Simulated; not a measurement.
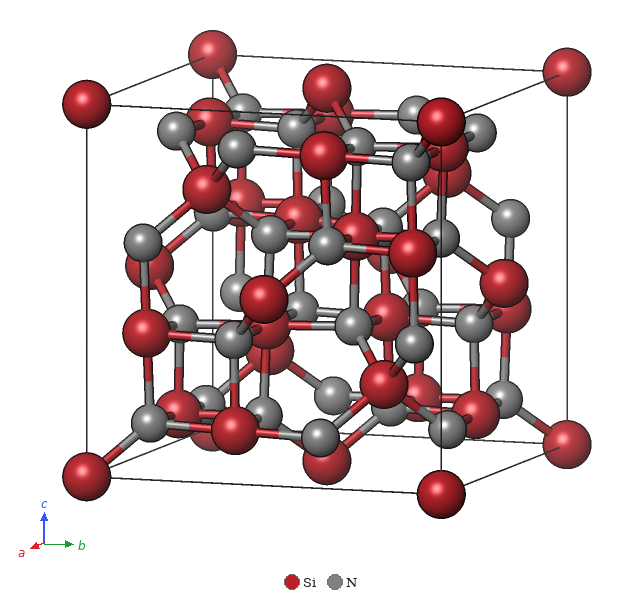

Drawn in the ball-and-stick manner and seen slightly off an axis. Lines trace the edges of the conventional unit cell.

Si₃N₄, space group Fd-3m (No. 227), a = 7.789 Å, b = 7.789 Å, c = 7.789 Å, α = 90.00°, β = 90.00°, γ = 90.00°. The cell started as a structure listed in the Materials Project. Earlier steps of the study, as a rule a relaxation of our own, may have changed the cell and positions, so they can lie some per cent off the listed ones. An electronic-structure calculation with the program was run on it.

This one geometry was computed with an electronic-structure code (DFT, plane waves, PAW) at three levels of theory: PBEsol, r2SCAN and PBE.

Question: Which level gives the highest pressure at this volume, and what does that say about its equilibrium volume?

Answer: Highest: PBE (0.0 GPa), which points to the largest equilibrium volume. Lowest, with the smallest volume: r2SCAN (-7.1 GPa). Levels within 0.5 GPa of each other can't be told apart.

Question: How does the band gap change with the level of theory?

Answer: PBEsol: a gap of 3.22 eV, indirect; PBE: a gap of 3.34 eV, indirect; r2SCAN: a gap of 3.93 eV, indirect.

Question: Collect the results in a table.

Answer:
| level | cutoff (eV) | k-mesh of the run's cell | gap (eV) | pressure (GPa) |
| --- | --- | --- | --- | --- |
| PBEsol | 420 | 6×6×6 | 3.22 | -5.3 |
| r2SCAN | 500 | 6×6×6 | 3.93 | -7.1 |
| PBE | 420 | 6×6×6 | 3.34 | 0.0 |

Gaps are taken on the k-mesh, the band path or extra points of each run.

Wall-clock times with 14 atoms in the input: PBE single point, 18 s; PBEsol single point, 18 s; r2SCAN single point, 27 s. They ran on 4 threads of Intel Xeon at 2.5 GHz (Skylake/Cascade Lake). Launch command: `dft run input.yaml --threads 4 --pin off --max-ram 10240MiB --backend cpu --events-out ev --progress --plain --runs-dir out`. Each time covers all that its run computed. The hosts were shared, so the times are rough. The program was a development build.
